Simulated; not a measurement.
## Run report: Ta, geometry relaxation (part 2 of 3)

The same run, continued: Ta (slab, 12 atoms in the cell); DFT PBE+D3(BJ), scalar-relativistic, plane waves, PAW, no spin polarisation; cutoff 420 eV, 4×4×1 k-mesh, Gaussian smearing of 0.1 eV. The structure derives from an entry of the Crystallography Open Database. The input holds or restrains some coordinates. It belongs to a series of runs on one base structure; here: clean slab, lower planes held.

Geometry of the input (Å; fractional positions):
```
5.6897  0.0000  0.0000
-1.8966  5.3643  0.0000
0.0000  0.0000  20.6456
Ta 0.2500  0.2500  0.3875
Ta 0.2500  0.7500  0.3875
Ta 0.7500  0.2500  0.3875
Ta 0.7500  0.7500  0.3875
Ta 0.5000  0.5000  0.5000
Ta 0.5000  0.0000  0.5000
Ta 0.0000  0.5000  0.5000
Ta 0.0000  0.0000  0.5000
Ta 0.7500  0.7500  0.6125
Ta 0.7500  0.2500  0.6125
Ta 0.2500  0.7500  0.6125
Ta 0.2500  0.2500  0.6125
```

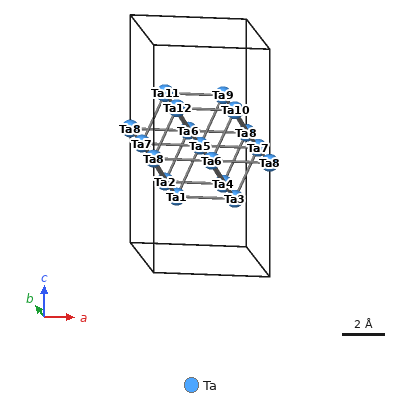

The geometry at step 4 of the log (ball-and-stick view of the cell of the calculation, with the vacuum cut short, seen slightly off an axis; atoms are numbered from 1 in the order of the input).

## Log, continued
```
relax step   2: F+E_penalty+E_count = -119183.04540816 eV  Δ(F+E_penalty+E_count) = +1.235e-4 eV  max|allowed force component| = 4.659e-1 eV/Å  Δτ_max = 0.1982 Å  (9 SCF iters, dr2 threshold 6.29e-6 eV, rejected (line search))
SCF iter   1: F=—  HF=-119183.446380 eV  |F-HF|=—  |Δ(HF+E_count)|=         —  Δρ=1.29e-2  dr2=1.06e1  ethr=3.10e-3  p=0.006 e·Å  D=1.60e-3 V/Å  ΔV_dip=-0.03 eV  dr2_dipole=2.57e0  V_vac-E_F(+/−)=4.72/4.75 eV  ⟨swp⟩=5.9  Hψ=1649  notcnv=0  defer=30
efield: sawtooth ramp at fractional position 0.9800 (handed on by an earlier solve), width 0.0400; the density the first Hamiltonian is built on has a dipole p = 0.006 e·Å; the dipole correction subtracts the counter field D = 1.60e-3 V/Å, which shifts the + side's vacuum level by -0.03 eV against the − side's; the planar-averaged density in the ramp window peaks in size at 1.9e-6 e/Å³
preconditioner: auto → LDOS  [metal: Δε(μ)=0.048 eV  Ē_g=3.469 eV  σ=0.100 eV  W_gap=0.26  n_scr=94 (ndim 8)  ℏωp=11.5 eV  f_vac=0.560  D(μ)=17.25/eV (n_scr^D=102)  β→1.0]
SCF iter   2: F=—  HF=-119183.095426 eV  |F-HF|=—  |Δ(HF+E_count)|=   3.51e-1  Δρ=4.49e-3  dr2=6.45e-1  ethr=3.10e-3  p=-0.016 e·Å  D=-4.72e-3 V/Å  ΔV_dip=0.10 eV  dr2_dipole=9.38e-2  V_vac-E_F(+/−)=4.93/4.83 eV  ⟨swp⟩=2.7  Hψ=888  notcnv=0  defer=35
SCF iter   3: F=—  HF=-119183.075381 eV  |F-HF|=—  |Δ(HF+E_count)|=   2.00e-2  Δρ=2.81e-3  dr2=2.60e-1  ethr=4.14e-4  p=-0.004 e·Å  D=-1.08e-3 V/Å  ΔV_dip=0.02 eV  dr2_dipole=1.50e-2  V_vac-E_F(+/−)=4.78/4.76 eV  ⟨swp⟩=2.6  Hψ=1101  notcnv=0  defer=36
SCF iter   4: F=—  HF=-119183.044856 eV  |F-HF|=—  |Δ(HF+E_count)|=   3.05e-2  Δρ=4.67e-4  dr2=3.80e-3  ethr=1.67e-4  p=-0.008 e·Å  D=-2.38e-3 V/Å  ΔV_dip=0.05 eV  dr2_dipole=1.06e-7  V_vac-E_F(+/−)=4.83/4.78 eV  ⟨swp⟩=2.4  Hψ=1101  notcnv=0  defer=36
SCF iter   5: F=—  HF=-119183.045047 eV  |F-HF|=—  |Δ(HF+E_count)|=   1.91e-4  Δρ=1.71e-4  dr2=3.77e-4  ethr=2.44e-6  p=-0.004 e·Å  D=-1.07e-3 V/Å  ΔV_dip=0.02 eV  dr2_dipole=1.45e-5  V_vac-E_F(+/−)=4.80/4.77 eV  ⟨swp⟩=3.1  Hψ=1071  notcnv=0  defer=36
SCF iter   6: F=—  HF=-119183.045110 eV  |F-HF|=—  |Δ(HF+E_count)|=   6.34e-5  Δρ=5.66e-5  dr2=4.59e-5  ethr=2.42e-7  p=-0.002 e·Å  D=-5.62e-4 V/Å  ΔV_dip=0.01 eV  dr2_dipole=1.40e-5  V_vac-E_F(+/−)=4.78/4.77 eV  ⟨swp⟩=2.3  Hψ=996  notcnv=0  defer=36
SCF iter   7: F=—  HF=-119183.045531 eV  |F-HF|=—  |Δ(HF+E_count)|=   4.21e-4  Δρ=2.04e-5  dr2=5.24e-6  ethr=2.94e-8  p=-0.001 e·Å  D=-1.98e-4 V/Å  ΔV_dip=0.00 eV  dr2_dipole=3.00e-7  V_vac-E_F(+/−)=4.78/4.77 eV  ⟨swp⟩=2.7  Hψ=1245  notcnv=0  defer=36
SCF iter   8: F=—  HF=-119183.045532 eV  |F-HF|=—  |Δ(HF+E_count)|=   5.53e-7  Δρ=6.18e-6  dr2=7.65e-7  ethr=3.36e-9  p=-0.000 e·Å  D=-7.48e-5 V/Å  ΔV_dip=0.00 eV  dr2_dipole=1.78e-7  V_vac-E_F(+/−)=4.77/4.77 eV  ⟨swp⟩=2.9  Hψ=1087  notcnv=0  defer=36
SCF iter   9: F=-119183.045532 eV  HF=-119183.045532 eV  |F-HF|=2.87e-9  |Δ(HF+E_count)|=   5.75e-7  Δρ=1.82e-6  dr2=4.51e-8  ethr=6.41e-11  p=-0.000 e·Å  D=-8.31e-6 V/Å  ΔV_dip=0.00 eV  dr2_dipole=7.87e-9  V_vac-E_F(+/−)=4.77/4.77 eV  ⟨swp⟩=21.9  Hψ=6241  notcnv=0
SCF 3 converged in 9 iterations: F = -119183.045532 eV  dr2 = 4.51e-8
  greatest PAW one-centre occupation: 0.999 electrons in one spin orbital (limit 2), on the Ta atom at site 11 (counted from 0), in its partial waves of l = 0
relax step   3: F+E_penalty+E_count = -119183.04553215 eV  Δ(F+E_penalty+E_count) = -5.179e-7 eV  max|allowed force component| = 3.174e-1 eV/Å  Δτ_max = 0.0000 Å  (9 SCF iters, accepted)
SCF iter   1: F=—  HF=-119183.388070 eV  |F-HF|=—  |Δ(HF+E_count)|=         —  Δρ=1.20e-2  dr2=9.67e0  ethr=3.10e-3  p=-0.000 e·Å  D=-9.67e-6 V/Å  ΔV_dip=0.00 eV  dr2_dipole=2.90e0  V_vac-E_F(+/−)=4.79/4.79 eV  ⟨swp⟩=5.9  Hψ=1660  notcnv=0  defer=27
efield: sawtooth ramp at fractional position 0.9800 (handed on by an earlier solve), width 0.0400; the density the first Hamiltonian is built on has a dipole p = -0.000 e·Å; the dipole correction subtracts the counter field D = -9.67e-6 V/Å, which shifts the + side's vacuum level by +0.00 eV against the − side's; the planar-averaged density in the ramp window peaks in size at 2.7e-6 e/Å³
preconditioner: auto → LDOS  [metal: Δε(μ)=0.072 eV  Ē_g=3.682 eV  σ=0.100 eV  W_gap=0.38  n_scr=94 (ndim 8)  ℏωp=11.5 eV  f_vac=0.572  D(μ)=15.10/eV (n_scr^D=88)  β→1.0]
SCF iter   2: F=—  HF=-119183.100865 eV  |F-HF|=—  |Δ(HF+E_count)|=   2.87e-1  Δρ=4.58e-3  dr2=4.18e-1  ethr=3.10e-3  p=0.051 e·Å  D=1.47e-2 V/Å  ΔV_dip=-0.30 eV  dr2_dipole=2.62e-2  V_vac-E_F(+/−)=4.49/4.79 eV  ⟨swp⟩=2.9  Hψ=890  notcnv=1  defer=36
SCF iter   3: F=—  HF=-119183.057522 eV  |F-HF|=—  |Δ(HF+E_count)|=   4.33e-2  Δρ=1.83e-3  dr2=1.11e-1  ethr=2.68e-4  p=0.014 e·Å  D=4.05e-3 V/Å  ΔV_dip=-0.08 eV  dr2_dipole=6.38e-3  V_vac-E_F(+/−)=4.72/4.81 eV  ⟨swp⟩=3.0  Hψ=1212  notcnv=0  defer=36
SCF iter   4: F=—  HF=-119183.044510 eV  |F-HF|=—  |Δ(HF+E_count)|=   1.30e-2  Δρ=4.94e-4  dr2=6.88e-3  ethr=7.14e-5  p=0.013 e·Å  D=3.74e-3 V/Å  ΔV_dip=-0.08 eV  dr2_dipole=6.39e-4  V_vac-E_F(+/−)=4.72/4.79 eV  ⟨swp⟩=2.1  Hψ=917  notcnv=0  defer=36
SCF iter   5: F=—  HF=-119183.044742 eV  |F-HF|=—  |Δ(HF+E_count)|=   2.32e-4  Δρ=1.84e-4  dr2=3.38e-4  ethr=4.41e-6  p=0.009 e·Å  D=2.45e-3 V/Å  ΔV_dip=-0.05 eV  dr2_dipole=2.10e-6  V_vac-E_F(+/−)=4.73/4.79 eV  ⟨swp⟩=2.0  Hψ=817  notcnv=0  defer=36
SCF iter   6: F=—  HF=-119183.045197 eV  |F-HF|=—  |Δ(HF+E_count)|=   4.55e-4  Δρ=6.56e-5  dr2=6.24e-5  ethr=2.16e-7  p=0.007 e·Å  D=2.02e-3 V/Å  ΔV_dip=-0.04 eV  dr2_dipole=7.44e-7  V_vac-E_F(+/−)=4.75/4.79 eV  ⟨swp⟩=2.7  Hψ=1190  notcnv=0  defer=36
iter 7 did not close the SCF: its close was put off until two iterations running show no level that it waits for move by more than its bar (scf_convergence_deferred on its scf_iter line)
SCF iter   7: F=-119183.045215 eV  HF=-119183.045215 eV  |F-HF|=2.68e-7  |Δ(HF+E_count)|=   1.83e-5  Δρ=1.70e-5  dr2=4.32e-6  ethr=4.04e-9  p=0.006 e·Å  D=1.69e-3 V/Å  ΔV_dip=-0.03 eV  dr2_dipole=3.50e-7  V_vac-E_F(+/−)=4.75/4.79 eV  ⟨swp⟩=24.3  Hψ=7346  notcnv=0
iter 8 did not close the SCF: its close was put off until two iterations running show no level that it waits for move by more than its bar (scf_convergence_deferred on its scf_iter line)
SCF iter   8: F=-119183.045218 eV  HF=-119183.045218 eV  |F-HF|=2.45e-7  |Δ(HF+E_count)|=   2.41e-6  Δρ=5.72e-6  dr2=7.04e-7  ethr=2.77e-9  p=0.006 e·Å  D=1.63e-3 V/Å  ΔV_dip=-0.03 eV  dr2_dipole=1.79e-7  V_vac-E_F(+/−)=4.75/4.79 eV  ⟨swp⟩=12.0  Hψ=5798  notcnv=0
SCF iter   9: F=-119183.045218 eV  HF=-119183.045218 eV  |F-HF|=2.08e-8  |Δ(HF+E_count)|=   4.40e-7  Δρ=1.66e-6  dr2=3.23e-8  ethr=4.51e-10  p=0.006 e·Å  D=1.60e-3 V/Å  ΔV_dip=-0.03 eV  dr2_dipole=1.35e-10  V_vac-E_F(+/−)=4.75/4.79 eV  ⟨swp⟩=10.6  Hψ=5160  notcnv=0
SCF 4 converged in 9 iterations: F = -119183.045218 eV  dr2 = 3.23e-8
relax step   4: F+E_penalty+E_count = -119183.04521828 eV  Δ(F+E_penalty+E_count) = +3.139e-4 eV  max|allowed force component| = 4.665e-1 eV/Å  Δτ_max = 0.1983 Å  (9 SCF iters, dr2 threshold 6.30e-6 eV, rejected (line search))
iter 1 solved again at ethr=1.44e-3 eV; its pass at ethr=3.10e-3 eV (dr2=2.25e0 eV) is discarded
SCF iter   1: F=—  HF=-119183.219778 eV  |F-HF|=—  |Δ(HF+E_count)|=         —  Δρ=6.42e-3  dr2=2.56e0  ethr=1.44e-3  p=0.006 e·Å  D=1.60e-3 V/Å  ΔV_dip=-0.03 eV  dr2_dipole=6.63e-1  V_vac-E_F(+/−)=4.74/4.77 eV  ⟨swp⟩=1.3  Hψ=2083  notcnv=0  defer=34
efield: sawtooth ramp at fractional position 0.9800 (handed on by an earlier solve), width 0.0400; the density the first Hamiltonian is built on has a dipole p = 0.006 e·Å; the dipole correction subtracts the counter field D = 1.60e-3 V/Å, which shifts the + side's vacuum level by -0.03 eV against the − side's; the planar-averaged density in the ramp window peaks in size at 4.4e-6 e/Å³
preconditioner: auto → LDOS  [metal: Δε(μ)=0.050 eV  Ē_g=3.542 eV  σ=0.100 eV  W_gap=0.28  n_scr=94 (ndim 8)  ℏωp=11.5 eV  f_vac=0.563  D(μ)=15.47/eV (n_scr^D=88)  β→1.0]
SCF iter   2: F=—  HF=-119183.133041 eV  |F-HF|=—  |Δ(HF+E_count)|=   8.67e-2  Δρ=2.31e-3  dr2=1.18e-1  ethr=1.44e-3  p=-0.018 e·Å  D=-5.05e-3 V/Å  ΔV_dip=0.10 eV  dr2_dipole=6.72e-3  V_vac-E_F(+/−)=4.88/4.77 eV  ⟨swp⟩=2.6  Hψ=802  notcnv=0  defer=34
SCF iter   3: F=—  HF=-119183.122114 eV  |F-HF|=—  |Δ(HF+E_count)|=   1.09e-2  Δρ=1.12e-3  dr2=5.48e-2  ethr=7.56e-5  p=-0.001 e·Å  D=-1.45e-4 V/Å  ΔV_dip=0.00 eV  dr2_dipole=7.26e-3  V_vac-E_F(+/−)=4.76/4.76 eV  ⟨swp⟩=3.1  Hψ=1228  notcnv=0  defer=40
SCF iter   4: F=—  HF=-119183.117724 eV  |F-HF|=—  |Δ(HF+E_count)|=   4.39e-3  Δρ=4.07e-4  dr2=9.29e-3  ethr=3.51e-5  p=-0.001 e·Å  D=-3.25e-4 V/Å  ΔV_dip=0.01 eV  dr2_dipole=1.64e-3  V_vac-E_F(+/−)=4.77/4.76 eV  ⟨swp⟩=2.0  Hψ=799  notcnv=0  defer=38
SCF iter   5: F=—  HF=-119183.117353 eV  |F-HF|=—  |Δ(HF+E_count)|=   3.71e-4  Δρ=1.02e-4  dr2=2.55e-4  ethr=5.96e-6  p=-0.001 e·Å  D=-1.46e-4 V/Å  ΔV_dip=0.00 eV  dr2_dipole=2.51e-5  V_vac-E_F(+/−)=4.77/4.77 eV  ⟨swp⟩=2.0  Hψ=691  notcnv=0  defer=38
SCF iter   6: F=—  HF=-119183.117358 eV  |F-HF|=—  |Δ(HF+E_count)|=   5.11e-6  Δρ=2.79e-5  dr2=8.61e-6  ethr=1.64e-7  p=0.000 e·Å  D=4.06e-5 V/Å  ΔV_dip=-0.00 eV  dr2_dipole=2.77e-6  V_vac-E_F(+/−)=4.76/4.76 eV  ⟨swp⟩=3.1  Hψ=1193  notcnv=0  defer=36
SCF iter   7: F=—  HF=-119183.117729 eV  |F-HF|=—  |Δ(HF+E_count)|=   3.71e-4  Δρ=8.76e-6  dr2=1.21e-6  ethr=5.52e-9  p=0.001 e·Å  D=2.05e-4 V/Å  ΔV_dip=-0.00 eV  dr2_dipole=8.17e-8  V_vac-E_F(+/−)=4.76/4.76 eV  ⟨swp⟩=2.4  Hψ=1175  notcnv=0  defer=36
iter 8 did not close the SCF: its close was put off until two iterations running show no level that it waits for move by more than its bar (scf_convergence_deferred on its scf_iter line)
SCF iter   8: F=-119183.117730 eV  HF=-119183.117729 eV  |F-HF|=8.27e-8  |Δ(HF+E_count)|=   3.88e-7  Δρ=2.63e-6  dr2=4.92e-8  ethr=6.41e-11  p=0.001 e·Å  D=2.42e-4 V/Å  ΔV_dip=-0.00 eV  dr2_dipole=1.08e-10  V_vac-E_F(+/−)=4.76/4.76 eV  ⟨swp⟩=21.0  Hψ=6505  notcnv=0
iter 9 did not close the SCF: its close was put off until two iterations running show no level that it waits for move by more than its bar (scf_convergence_deferred on its scf_iter line)
SCF iter   9: F=-119183.117730 eV  HF=-119183.117730 eV  |F-HF|=2.27e-8  |Δ(HF+E_count)|=   9.34e-8  Δρ=8.17e-7  dr2=2.23e-8  ethr=3.15e-11  p=0.001 e·Å  D=2.55e-4 V/Å  ΔV_dip=-0.01 eV  dr2_dipole=6.28e-9  V_vac-E_F(+/−)=4.76/4.76 eV  ⟨swp⟩=9.1  Hψ=4977  notcnv=0
SCF iter  10: F=-119183.117730 eV  HF=-119183.117730 eV  |F-HF|=3.35e-10  |Δ(HF+E_count)|=   1.95e-9  Δρ=2.39e-7  dr2=7.05e-10  ethr=1.43e-11  p=0.001 e·Å  D=2.58e-4 V/Å  ΔV_dip=-0.01 eV  dr2_dipole=1.61e-10  V_vac-E_F(+/−)=4.76/4.76 eV  ⟨swp⟩=8.7  Hψ=4360  notcnv=0
SCF 5 converged in 10 iterations: F = -119183.117730 eV  dr2 = 7.05e-10
relax step   5: F+E_penalty+E_count = -119183.11772957 eV  Δ(F+E_penalty+E_count) = -7.220e-2 eV  max|allowed force component| = 2.379e-2 eV/Å  Δτ_max = 0.0966 Å  (10 SCF iters, accepted)
WARN: The output density's exchange-correlation potential varies sharply where the density is thin. Do not read a vacuum level from v_tot or v_xc, or from such a field of the output density. On a cell that repeats whose density bears no net charge and no dipole along the vacuum's axis use v_es (v_loc + v_h of the components); under efield.dipole_correction with no amplitude use v_es + v_field, which holds any external_charges[].barrier, or the levels of the report's work_function block, which leave it out; under a non-zero efield.amplitude the vacuum is tilted and has no level; on a cell that repeats and bears such a dipole with no correction it is tilted too, and efield.dipole_correction with no amplitude gives each side of its ramp a level where efield: is served; in a cell that repeats whose density bears a net charge (total_charge, or a fill off its count) it is curved and has none; of a slab under crystal.periodic whose density bears no net charge use v_es, which has a level on each side, short of where the two are joined; of another it falls or rises all the way out and has none; of a slab beside external_charges read slab_vacuum_level instead, which it has where they leave it neutral. The grid or the basis barely resolves most such structure, and the values can differ between equally converged runs; as a rule a tighter scf.convergence.dr2_threshold does not remove it. Where the density itself ripples (under the LDA too) a higher basis.ecutwfc lessens it. The files hold the spikes' plane waves up to the density's cutoff. Files: v_tot_of_output_density and the like, and their columns of v_z.tsv (output.write_potential); v_xc_of_output_density and the like, and their columns of v_comp_z.tsv (output.write_potential_components). Measured: with its Gaussian average of σ = 0.25 Å subtracted twice, the exchange-correlation potential is over 0.1 eV at 56 of the grid points where the equally averaged density (valence and model cores) is under 1e-3 e/Å³, and 0.142 eV at the most among them, at an averaged density of 3.4e-8 e/Å³. See output.write_potential in the manual, Limitations
SCF converged after 10 iterations
Free energy (F): -119183.117730 eV
Harris-Foulkes:  -119183.117730 eV  (|F-HF|=3.35e-10)
Internal energy: -119183.038822 eV  (E = F + TS)
E sigma→0 (E₀):  -119183.078276 eV
Entropy (-TS):   -0.078907 eV (-6.576 meV/atom)
Fermi energy:    3.493590 eV
Dipole field:    D = 0.000248 V/Å  (p = 0.000864 e·Å, saw-weighted, corrected)
Work function:   Φ+ = 4.7593 eV   Φ− = 4.7644 eV
Levels:          The Fermi level and band energies are counted from a zero that moves with the ramp; work functions are not
--- Per-component energies (eV) ---
  E_band       = -3633.315249
  E_kinetic    = 4376.831800
  E_local      = -121224.220781  (includes V_loc(G=0)·N_el)
  E_nonlocal   = 182.636054
  E_hartree    = 58409.253975
  E_xc         = -2610.057105
  E_vxc        = -2433.286208  (∫ρ·V_xc dr)
  E_paw        = -100758.774388  (= ΣΔE_a)
  E_vpaw       = -1353.784850  (= ΣTr[D̂ρ^β])
  E_aug_tail   = 0.001823  (compensation charges beyond the density's cutoff)
  E_efield     = 0.000000  (sawtooth field / dipole correction)
  E_vefield    = 0.001842  (∫n·V_field dr)
  E_ewald      = 42446.423942
  E_disp       = -5.134142  (pairwise vdW)
  E_smearing   = -0.078907  (= −TS)
  E_closure    = 0.000000  (closes the sum)
  Σ components = -119183.117730   (vs F -119183.117730, Δ=0.00e0)
```

Timing: a run of the PBE+D3(BJ) relaxation behind this (12 atoms in its input) took 64 s of wall time on 4 threads of Arm Neoverse V2, with a peak memory of 1.4 GiB. Launch command: `dft run input.yaml --threads 4 --pin off --max-ram 12288MiB --backend cpu --events-out ev --progress --plain --runs-dir out`. The host was shared with other jobs. The program was a development build.
